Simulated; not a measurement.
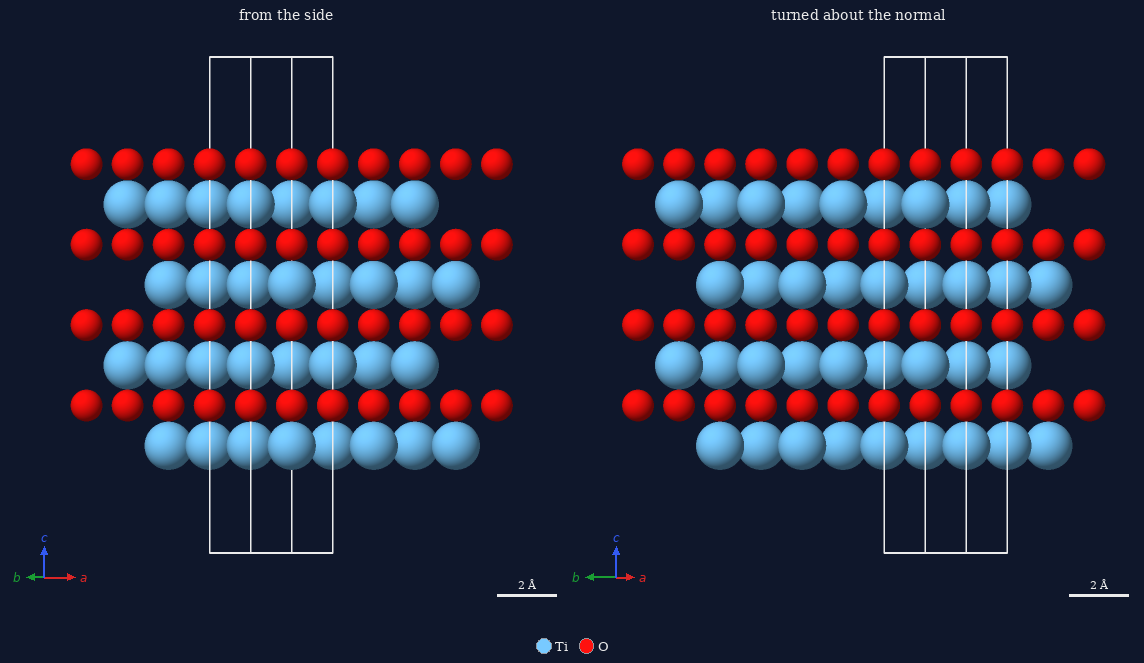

A spheres-only picture of a periodic slab, seen from the side and turned about the normal. The surface normal points up in side views; the box is the simulation cell. 3×4 cells are drawn in the plane, with atoms at the edges repeated.

The cell holds 4 Ti, 4 O.

Question: Give the termination of both faces.

Answer: The top face ends in O, the bottom face in Ti. The faces differ, so the slab can carry a dipole.

Question: How far does the slab extend along the normal?

Answer: About 10 Å from the lowest to the highest atom, with about 7 Å of vacuum to the next image.

Question: How are the atomic planes stacked?

Answer: Eight planes: O / Ti / O / Ti / O / Ti / O / Ti.

The model was built from a structure listed in the Materials Project. The crystal was then opened or pressed together across a cut. An electronic-structure calculation with the program was run on it.

At this level of theory the run's own cell isn't at rest (forces up to 5.8 eV/Å), so its distances can differ from those at equilibrium, the more so the softer the solid.

Time and hardware: the r2SCAN single point behind this (8 atoms in its input) took 2 min of wall time on 2 threads of Arm Neoverse V2, with a peak memory of 1.2 GiB. The host was shared, so the time is rough. The program was a development build.
